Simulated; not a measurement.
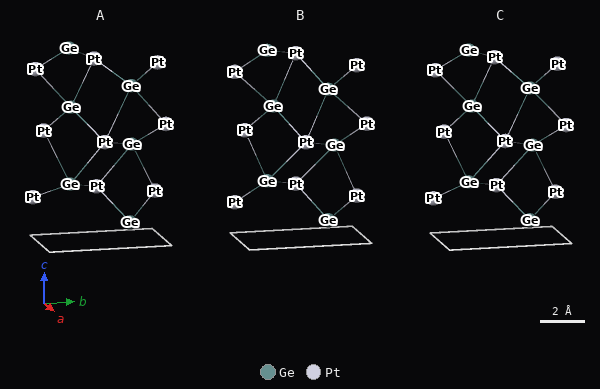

3 geometries from one relaxation of a slab of composition GePt (cut from the Pnma phase), in shuffled order. Style: ball-and-stick. Shown: the cell of the calculation, outlined in the plane, without the vacuum, slightly off an axis.

Case: (0 0 1) slab, atoms relaxed. The slab is the (0 0 1) face of GePt.

Level of theory: DFT PBEsol, scalar-relativistic, plane waves, PAW. (plane-wave cutoff 420 eV; k-point mesh 9 × 6 × 1; occupations gaussian; smearing width 0.1 eV; no spin polarisation; dipole correction; atoms relaxed in a fixed cell; force threshold 0.02 eV/Å; at most 60 steps)

### Order the frames from highest to lowest energy.

B, C, A. They are steps 0, 1, 6, at +0.512 eV per cell of the calculation, +90.4 meV per cell of the calculation relative to the last. The largest moves relative to the structure's centre, 0.26 Å, are those of Pt atoms. By element the largest moves are Pt 0.26 Å, Ge 0.22 Å. The cell stays as it was. Near-neighbour distances that change, for instance: Ge–Pt 2.639 → 2.857 Å, Ge–Pt 2.639 → 2.474 Å, Ge–Pt 2.660 → 2.575 Å, Ge–Pt 2.524 → 2.444 Å. Bond angles that change, for instance: Ge–Pt–Ge 157.3° → 173.7°, Ge–Pt–Ge 71.4° → 83.6°, Pt–Ge–Pt 108.6° → 96.6°. Over 5 accepted moves (6 points after the start) the energy falls by 0.512 eV per cell of the calculation. Largest force component: 1.2 eV/Å at the start, 0.015 eV/Å at the end. 1 step only repeated the SCF at the same geometry.

Cost: the PBEsol relaxation behind this (12 atoms in its input) took 4 min of wall time on 2 threads of Intel Xeon 6975P-C (Granite Rapids), with a peak memory of 1.4 GiB. Command: `dft run input.yaml --threads 2 --pin off --max-ram 5120MiB --backend cpu --events-out ev --progress --plain --runs-dir out`. The host was shared with other jobs. The program was a development build.
